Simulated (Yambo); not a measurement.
System: antifluorite-type K₂S, space group Fm-3m (No. 225), 3 atoms in the primitive cell; cubic a = 7.414 Å. Starting point: LDA, PseudoDojo 0.4.1 SR LDA standard, no spin polarisation, no spin-orbit coupling, 4×4×4 k mesh, 980 eV cutoff, fixed occupations (Yambo 5.3.0). Many-body step: HF with cutoff of exchange and Vxc 72 Ry.

In LDA the smallest gap over these k points is 2.10 eV, with direct gaps of 2.30 eV at Γ, 3.29 eV at X and 3.52 eV at W.

### What does HF give?

Over the k points that were corrected, the smallest gap goes from 2.10 eV in LDA (X to Γ) to 9.09 eV in HF (X to Γ), a change of +6.99 eV (+333 %). Counted from the valence top, the lowest empty level moves by +6.99 eV at Γ, +7.17 eV at X and +7.29 eV at W; over the 8 points that were corrected the shifts run from +6.98 to +7.41 eV: a spread of 0.43 eV on a mean of 7.17 eV, so one scissor shift describes this level well. Only two empty levels a point were corrected, so a higher one could drop under them. The top filled level also moves against the valence top, by +0.11 eV at Γ.

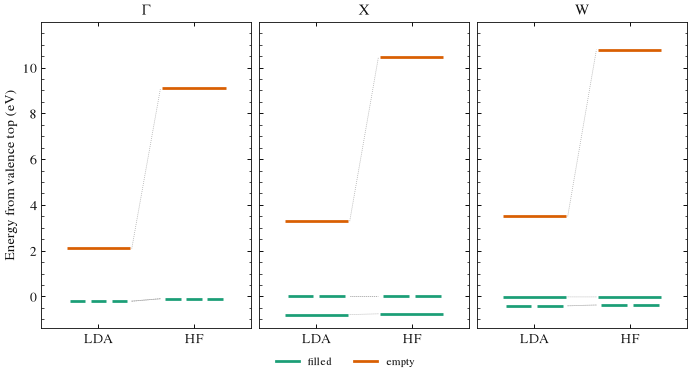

Levels at Γ, X and W in LDA and in HF, each set counted from its own valence top. Only the states that were corrected are drawn, so degenerate partners can be missing.

| k point | LDA direct gap (eV) | HF direct gap (eV) |
| --- | --- | --- |
| Γ | 2.30 | 9.19 |
| X | 3.29 | 10.46 |
| W | 3.52 | 10.81 |

Hartree-Fock has no screening and overstates gaps by far. The k mesh is thin for exact exchange. The cell is a database's computed one.

Time and hardware: the Yambo run behind this (3 atoms in its input) took 11 s of wall time on one thread of Arm Neoverse V2. The host was shared with other jobs. The ground-state run before it isn't counted.
